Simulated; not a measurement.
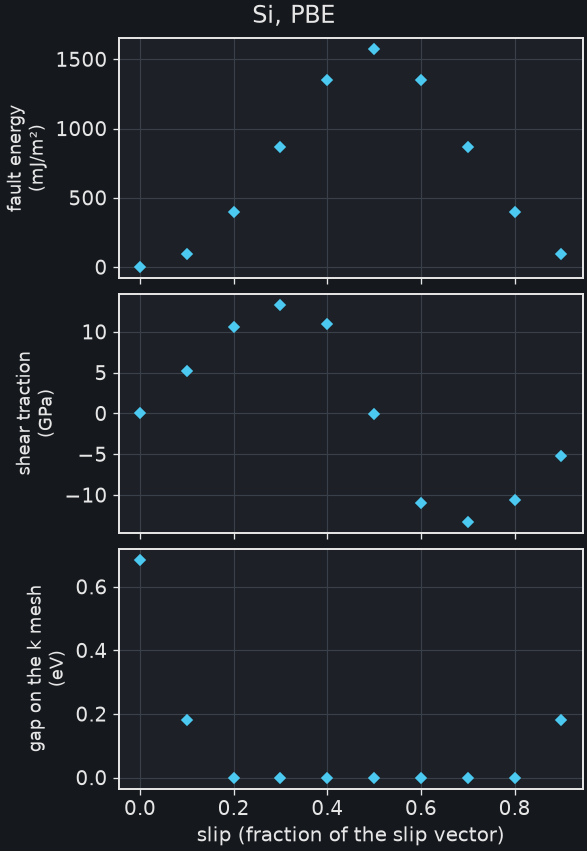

**Figure.** Fault energy, shear traction and gap on the k mesh against slip for Si, space group Fd-3m (No. 227).

The points at slip 0.6, 0.7, 0.8 and 0.9 follow from computed ones by symmetry.

The highest fault energy among the points, a lower bound to the barrier to rigid slip along this vector, is 1570 mJ/m² at slip 0.5; no local minimum, hence no metastable fault, shows among the points. The shear traction goes from 0.00 GPa at slip 0.0 to −5.19 GPa at 0.9, not monotonically, with a high of 13.35 GPa at 0.3 and a low of −13.35 GPa at 0.7. The gap on the k mesh is closed at 7 of the 10 points and is largest, 0.685 eV, at 0.0. The spacing at cut is 2.35 Å.

Calculation: rigid slide of a crystal across a plane by tilting cell vector c, one fault a cell, unrelaxed, by plane-wave density functional theory with PAW datasets, free energies less that of the undisturbed cell; scalar-relativistic. Level: PBE, no spin polarisation.

wave cutoff 420 eV; k mesh 8×8×3; occupations Gaussian; smearing width 0.05 eV; k shift (0, 0, 0) (mesh steps); start as given; height of the cut 0 (fraction of cell vector c); slip vector (1, 0) (multiples of cell vectors a and b).

The given structure:
```yaml
crystal:
  lattice:
    - [2.71547, -2.71547, 0.00000]
    - [2.71547, 0.00000, -2.71547]
    - [5.43094, 5.43094, 5.43094]
  atoms:
    - { symbol: Si, position: [0.66667, 0.66667, 0.54163] }
    - { symbol: Si, position: [0.00000, 0.00000, 0.20830] }
    - { symbol: Si, position: [0.33333, 0.33333, 0.87497] }
    - { symbol: Si, position: [0.66667, 0.66667, 0.79163] }
    - { symbol: Si, position: [0.00000, 0.00000, 0.45830] }
    - { symbol: Si, position: [0.33333, 0.33333, 0.12497] }
```

Caveats: gap closes along the scan on a mesh chosen for the insulator; odd k mesh can miss points on the zone edge; reference crystal is not relaxed.

Timing: 6 of the runs behind this (PBE single point; inputs of 6 atoms) needed 2 to 4.4 s of wall time each (median 4 s), on 2 threads of Arm Neoverse V2 or Intel Xeon Platinum 8488C (Sapphire Rapids). Launch command: `dft run input.yaml --threads 2 --pin off --max-ram 5120MiB --backend cpu --events-out ev --progress --plain --runs-dir out`. The hosts were shared, and the program was a development build.
